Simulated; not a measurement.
## Band-structure calculation, with input and output: TiO2 (part 1 of 2)

TiO2 (I4₁/amd, 6 atoms in the cell), computed with DFT, PBE, PAW with the program's default frozen-core files, scalar-relativistic, no spin polarisation.

The structure derives from an entry of the Crystallography Open Database. It belongs to a series of runs on one base structure; here: PAW files in place of LAPW. Figures and captions count atoms from 1; the log counts them from 0 in places.

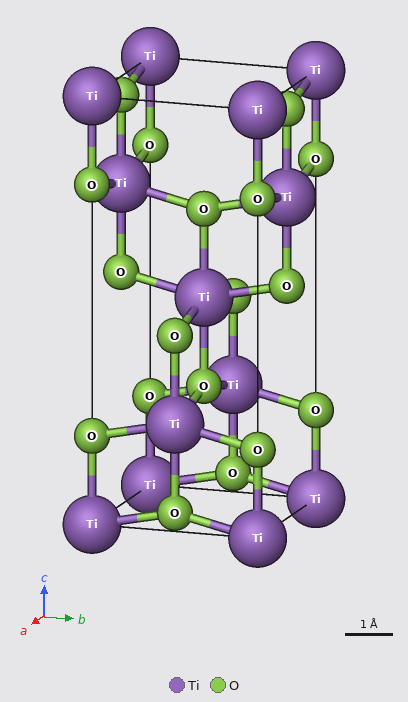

The input geometry (ball-and-stick view of the cell 2 times as large as that of the calculation, set on its symmetry axes, seen slightly off an axis). Near neighbours in the crystal (not all of them lie inside the picture): Ti has 6 O at 1.94 to 1.97 Å; O has 3 Ti at 1.94 to 1.97 Å.

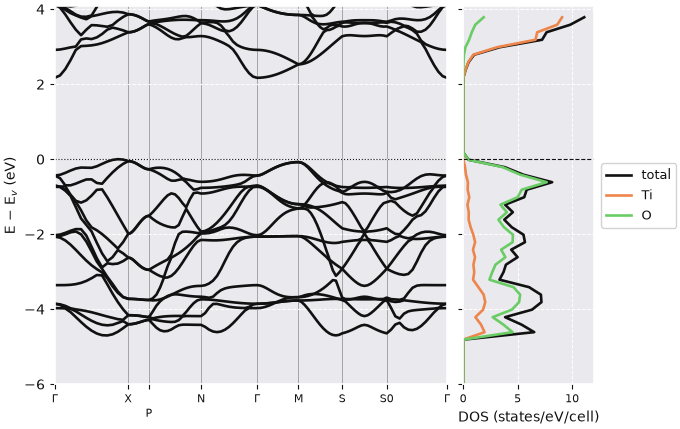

Band structure along Γ–X–P–N–Γ–M–S–S0–Γ and density of states (projected on Löwdin-orthogonalised atomic shells), with energies from the valence-band top. There is a gap of 2.17 eV on this path, indirect, from between Γ and X to Γ.

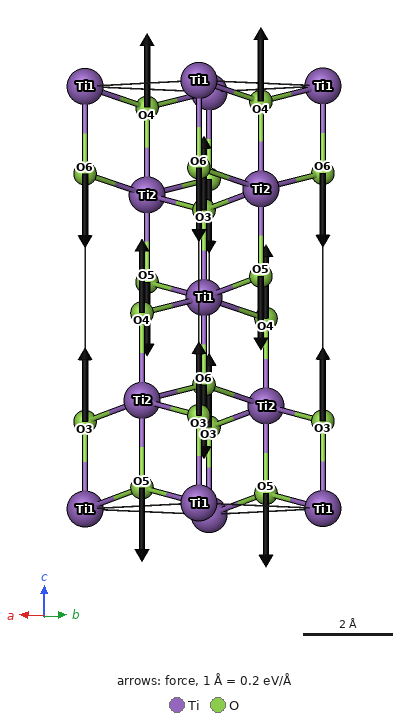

Forces on the atoms as black arrows (ball-and-stick view of the cell 2 times as large as that of the calculation, set on its symmetry axes, seen at an oblique angle; atoms are numbered from 1 in the order of the input). The largest act on all 4 O atoms (0.34 eV/Å). The geometry is not a stationary point of this energy.

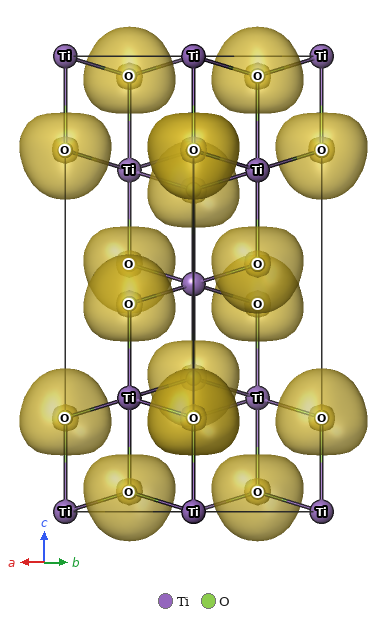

Isosurface of the electron localisation function at 0.6 (yellow), seen along [110]. Only the valence region is drawn (cores and ρ < 0.01 e/Å³ removed). Sticks mark near contacts. The outline is the cell set on symmetry axes. Along the contacts the grid gives the following. Ti–O (1.94 Å): the ELF is about 0.20 at the midpoint. The fields are those of the smooth PAW valence density.

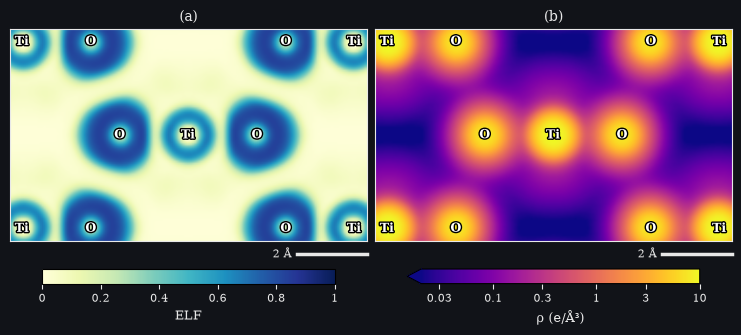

(a) ELF; (b) valence pseudo-density on the (110) plane of the conventional cell. Ti–O (1.97 Å): ρ at the midpoint is about 0.7 e/Å³; the ELF is about 0.20 at the midpoint. Away from the nuclei the density in this plane falls to 0.02 e/Å³ at its lowest. The strong features right at Ti lie inside the PAW spheres (semicore, d or f shells) and say nothing about bonding.

The input and output of the run follow.

## Input file
```yaml
crystal:
  lattice:
    - [-1.8925, 1.8925, 4.757]
    - [1.8925, -1.8925, 4.757]
    - [1.8925, 1.8925, -4.757]
  atoms:
    - { symbol: Ti, position: [0.0, 0.0, 0.0] }
    - { symbol: Ti, position: [0.75, 0.25, 0.5] }
    - { symbol: O, position: [0.2066, 0.2066, 0.0] }
    - { symbol: O, position: [0.9566, 0.4566, 0.5] }
    - { symbol: O, position: [0.5434, 0.0434, 0.5] }
    - { symbol: O, position: [0.7934, 0.7934, 0.0] }
kpoints:
  mp_grid: { grid: [13, 13, 13] }
  band_path:
    path:
      - [0.0, 0.0, 0.0]
      - [0.0, 0.0, 0.5]
      - [0.25, 0.25, 0.25]
      - [0.0, 0.5, 0.0]
      - [0.0, 0.0, 0.0]
      - [0.5, 0.5, -0.5]
      - [0.289568126, 0.710431874, -0.289568126]
      - [-0.289568126, 0.289568126, 0.289568126]
      - [0.0, 0.0, 0.0]
    npoints: 14
scf:
  occupations: { method: fermi_dirac, width: 0.08 }
hamiltonian:
  xc: pbe
  pseudopotentials: { kind: paw }
output:
  forces: true
  stress: true
  eigenvalues: true
  efg: { contact_densities: true }
  populations: true
  bader: true
  dos: { projected: true, de: 0.2, e_range: [-14, 8] }
  write_density: true
  write_potential: true
  elf: true
  volumetric_format: npy
```

Command:
```bash
dft run input.yaml --threads 2 --pin off --max-ram 6144MiB --backend cpu --events-out ev --progress --plain --runs-dir out
```

## The program's output
```
Engine: dft, aarch64-unknown-linux-gnu
Pseudopotentials: kind: paw
Pseudopotential: Ti, paw, valence charge 12, recommended cutoff 420 eV (normal), Ti.paw
Pseudopotential: O, paw, valence charge 6, recommended cutoff 420 eV (normal), O.paw
Functional definition: PBE
  parameter kappa = 0.804
  parameter beta = 0.06672455060314922
  exchange = pbe_x(kappa = kappa, mu = beta*pi^2/3)
  correlation = pbe_c(beta = beta)
Crystal: 6 atoms, lattice volume = 68.150 Å³
Basis set: ecut = 420 eV, 1323 PW (Γ), exchange–correlation on 80×80×80 points (8 copies of the dense FFT grid, shifted against one another)
Bands: 30, of which v1, the nominal top of the filled ones, is band 24 counted from 1 (23 counted from 0)
Symmetry: 16 space group operations
Space group: I41/amd (ITA 141), of the structure as read, at distance tolerance 4.1e-5 Å
k-points: 196 of 2197
Non-local potential: Ti, projectors of the file, l = 0: 3, l = 1: 2, l = 2: 3, l = 3: 1
Non-local potential: O, projectors of the file, l = 0: 2, l = 1: 2, l = 2: 1
PAW form: soft (Blöchl's): semilocal exchange-correlation on the pseudo side does not see the compensation charge
PAW one-centre angular grid: Ti, 590 points (default); XC on 64 Gauss nodes
PAW one-centre angular grid: O, 110 points (default); XC on 64 Gauss nodes
Initial density: superposition of atomic densities (neutral atoms: chi_scale 0, normalization atom), corrected by the library's trained network
Initial wavefunctions: pseudopotential atomic-orbital guess
Functional: x = pbe(κ = 0.804, μ = 0.2195149727645171), c = pbe(β = 0.06672455060314922)
SCF iter   1: F=—  HF=-7277.457283 eV  |F-HF|=—  |Δ(HF+E_count)|=         —  Δρ=3.52e-3  dr2=3.24e-3  ethr=1.77e-3  ⟨swp⟩=4.5  Hψ=23794  notcnv=0
preconditioner: auto → none  [insulator: Δε(μ)=2.194 eV  Ē_g=9.688 eV  σ=0.080 eV  W_gap=1.00  n_scr=14 (ndim 8)  ℏωp=25.4 eV  f_vac=0.104  D(μ)=0.00/eV (n_scr^D=0)  ε∞_Penn≈7.9]
SCF iter   2: F=—  HF=-7277.458991 eV  |F-HF|=—  |Δ(HF+E_count)|=   1.71e-3  Δρ=2.62e-3  dr2=3.37e-3  ethr=6.74e-6  ⟨swp⟩=2.8  Hψ=11591  notcnv=0
SCF iter   3: F=—  HF=-7277.458783 eV  |F-HF|=—  |Δ(HF+E_count)|=   2.09e-4  Δρ=1.45e-3  dr2=8.00e-4  ethr=6.74e-6  ⟨swp⟩=2.0  Hψ=8435  notcnv=0  defer=1
SCF iter   4: F=—  HF=-7277.459010 eV  |F-HF|=—  |Δ(HF+E_count)|=   2.27e-4  Δρ=5.92e-4  dr2=1.17e-4  ethr=1.67e-6  ⟨swp⟩=2.1  Hψ=7031  notcnv=0  defer=1
SCF iter   5: F=—  HF=-7277.459074 eV  |F-HF|=—  |Δ(HF+E_count)|=   6.39e-5  Δρ=1.26e-4  dr2=5.48e-6  ethr=2.44e-7  ⟨swp⟩=2.2  Hψ=8044  notcnv=0  defer=1
SCF iter   6: F=—  HF=-7277.458993 eV  |F-HF|=—  |Δ(HF+E_count)|=   8.02e-5  Δρ=1.25e-5  dr2=2.41e-8  ethr=2.08e-10  ⟨swp⟩=8.2  Hψ=43617  notcnv=0
SCF iter   7: F=-7277.458993 eV  HF=-7277.458993 eV  |F-HF|=7.21e-10  |Δ(HF+E_count)|=   7.45e-8  Δρ=1.59e-6  dr2=1.48e-9  ethr=5.02e-11  ⟨swp⟩=5.9  Hψ=34352  notcnv=0
SCF 1 converged in 7 iterations: F = -7277.458993 eV  dr2 = 1.48e-9
  greatest PAW one-centre occupation: 0.999 electrons in one spin orbital (limit 2), on the Ti atom at site 1 (counted from 0), in its partial waves of l = 0
NSCF: frozen V_eff on 113 k-points
SCF converged after 7 iterations
Free energy (F): -7277.458993 eV
Harris-Foulkes:  -7277.458993 eV  (|F-HF|=7.21e-10)
Internal energy: -7277.458993 eV  (E = F + TS)
E sigma→0 (E₀):  -7277.458993 eV
Entropy (-TS):   -0.000000 eV (-0.000 meV/atom)
Fermi energy:    8.480173 eV
--- Per-component energies (eV) ---
  E_band       = -455.279442
  E_kinetic    = 1249.030556
  E_local      = -3584.399426  (includes V_loc(G=0)·N_el)
  E_nonlocal   = 196.600401
  E_hartree    = 1392.123561
  E_xc         = -493.084788
  E_vxc        = -624.471067  (∫ρ·V_xc dr)
  E_paw        = -2722.399660  (= ΣΔE_a)
  E_vpaw       = -476.298104  (= ΣTr[D̂ρ^β])
  E_aug_tail   = 0.010090  (compensation charges beyond the density's cutoff)
  E_ewald      = -3315.339727
  E_smearing   = -0.000000  (= −TS)
  E_closure    = 0.000000  (closes the sum)
  Σ components = -7277.458993   (vs F -7277.458993, Δ=0.00e0)
--- Forces (eV/Å), atoms counted from 1 ---
  atom   1  Ti    -0.00000000     0.00000000    -0.00000000
  atom   2  Ti     0.00000000     0.00000000     0.00000000
  atom   3  O      0.00000000     0.00000000     0.33600044
  atom   4  O     -0.00000000     0.00000000     0.33600044
  atom   5  O     -0.00000000    -0.00000000    -0.33600044
  atom   6  O      0.00000000    -0.00000000    -0.33600044
  max |Σ_I F_I| component: 1.11e-16 eV/Å
--- Stress (GPa, compression-positive) ---
        4.588740      -0.000000       0.000000
       -0.000000       4.588740      -0.000000
        0.000000       0.000000       8.629559
  P = ⅓ Tr σ = 5.9357 GPa (59.357 kbar)
--- PAW observables at the nuclei: V_zz in 10²¹ V/m², potentials from the cell's mean, atoms counted from 1 ---
  atom   1  Ti V_zz =    -0.195833   η = 0.0000   by run symmetry: allowed
            electrostatic potential = -2525.838043 V   contact ρ = 56792.376333 e/Å³
  atom   2  Ti V_zz =    -0.195833   η = 0.0000   by run symmetry: allowed
            electrostatic potential = -2525.838043 V   contact ρ = 56792.376333 e/Å³
  atom   3  O  V_zz =    +1.871606   η = 0.1045   by run symmetry: allowed
            electrostatic potential = -623.395932 V   contact ρ = 2157.349414 e/Å³
  atom   4  O  V_zz =    +1.871606   η = 0.1045   by run symmetry: allowed
            electrostatic potential = -623.395932 V   contact ρ = 2157.349414 e/Å³
  atom   5  O  V_zz =    +1.871606   η = 0.1045   by run symmetry: allowed
            electrostatic potential = -623.395932 V   contact ρ = 2157.349414 e/Å³
  atom   6  O  V_zz =    +1.871606   η = 0.1045   by run symmetry: allowed
            electrostatic potential = -623.395932 V   contact ρ = 2157.349414 e/Å³
--- Band table (eV; the first three rows and the last of 196) ---
  k-point 0: bands = ["-48.9869", "-48.9248", "-25.4793", "-25.2283", "-25.2283", "-25.1548", "-25.1548", "-25.0723", "-10.3500", "-9.3037", "-9.1693", "-8.8099", "3.3205", "3.4380", "3.4380", "3.9343", "5.2279", "5.2279", "5.2655", "6.5584", "6.5879", "6.5879", "6.8567", "6.8567", "9.4650", "10.2097", "11.4143", "11.4143", "11.4146", "11.4146"]
  k-point 1: bands = ["-48.9858", "-48.9255", "-25.4785", "-25.2399", "-25.2319", "-25.1609", "-25.1548", "-25.0696", "-10.2933", "-9.2696", "-9.1452", "-8.7939", "3.3115", "3.3141", "3.3729", "3.9364", "5.1116", "5.2971", "5.3373", "6.4356", "6.4630", "6.5587", "6.5735", "6.9385", "9.7311", "10.2508", "11.1237", "11.2640", "11.3163", "11.3785"]
  k-point 2: bands = ["-48.9825", "-48.9275", "-25.4763", "-25.2701", "-25.2416", "-25.1779", "-25.1539", "-25.0651", "-10.1310", "-9.1770", "-9.0768", "-8.7500", "3.0417", "3.2105", "3.2825", "3.9696", "4.8312", "5.3556", "5.4361", "5.9200", "6.0946", "6.1579", "6.6598", "7.0561", "10.2944", "10.3036", "10.6979", "11.1162", "11.1246", "11.4033"]
  k-point 195: bands = ["-48.9563", "-48.9554", "-25.2978", "-25.2828", "-25.2517", "-25.2400", "-25.1306", "-25.1301", "-9.7460", "-9.7122", "-9.0898", "-9.0696", "3.3534", "3.5282", "3.6365", "3.6762", "5.1486", "5.2214", "5.9637", "6.0252", "6.0756", "6.1379", "7.1110", "7.1312", "9.8633", "9.9510", "11.0578", "11.1357", "11.4089", "11.7206"]
--- Löwdin populations: 6 sites ---
  site symbol       q [e]
     0     Ti     10.6425
     1     Ti     10.6425
     2      O      6.6392
     3      O      6.6392
     4      O      6.6392
     5      O      6.6392
  spilling = 0.003299 (of n_electrons = 48.000000)
--- Bader charges: 6 sites ---
  site symbol  charge [e]  shift [e]
     0     Ti      2.2771     0.0044
     1     Ti      2.2771     0.0044
     2      O     -1.1386     0.0022
     3      O     -1.1386     0.0022
     4      O     -1.1386     0.0022
     5      O     -1.1386     0.0022
  estimated error of the sums over rays = 4.7e-4 e
```

Timing: the run behind this (6 atoms in its input) took 39 s of wall time on 2 threads of Arm Neoverse V2, with a peak memory of 0.61 GiB. The host was shared, and the program was a development build.
